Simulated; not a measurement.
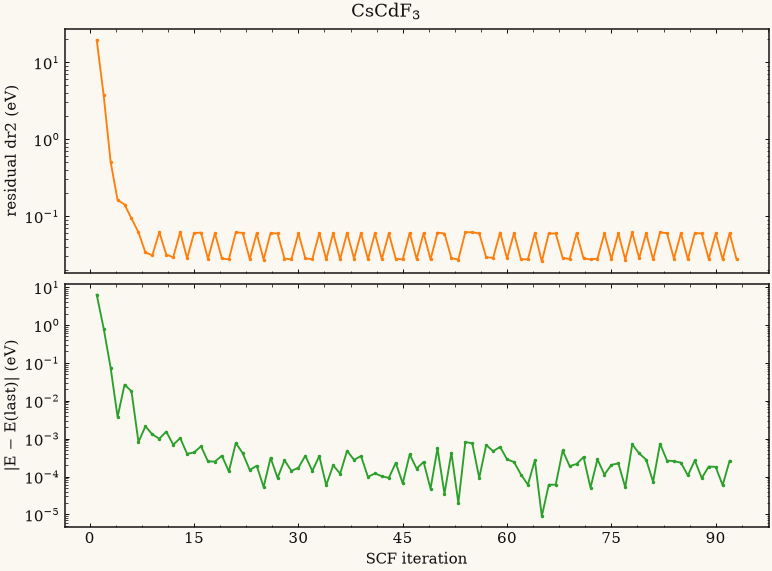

The plot shows the SCF iterations of a calculation: density residual dr2, distance of the Harris–Foulkes energy from its last value. The starting density is a sum of atomic densities corrected by a trained network.

CsCdF₃ (5 atoms in the cell), run with an electronic-structure code.

```
crystal:
  lattice:
    - [4.476363533, 0.0, 0.0]
    - [0.0, 4.476363533, 0.0]
    - [0.0, 0.0, 4.476363533]
  atoms:
    - { symbol: Cs, position: [0.0, 0.0, 0.0] }
    - { symbol: Cd, position: [0.5, 0.5, 0.5] }
    - { symbol: F, position: [0.0, 0.5, 0.5] }
    - { symbol: F, position: [0.5, 0.0, 0.5] }
    - { symbol: F, position: [0.5, 0.5, 0.0] }
kpoints:
  mp_grid: { grid: [4, 4, 4] }
hamiltonian:
  xc: pbesol
scf:
  occupations: { method: fixed }
  n_extra_bands: 5
  max_iter: 93
output:
  forces: true
  stress: true
  eigenvalues: true
total_charge: 2
```

Launched with:
```bash
dft run input.yaml --threads 4 --pin off --max-ram 4608MiB --backend cpu --events-out ev --progress --plain --runs-dir out
```

> Did the calculation converge?

The run gave up at step 93 without converging. The residual stalls around 0.04 from about step 7 on.

Cost: the run behind this (5 atoms in its input) lasted 4.6 s of wall time on 4 threads of Arm Neoverse N1, with a peak memory of 0.35 GiB. The host was shared, and the program was a development build.
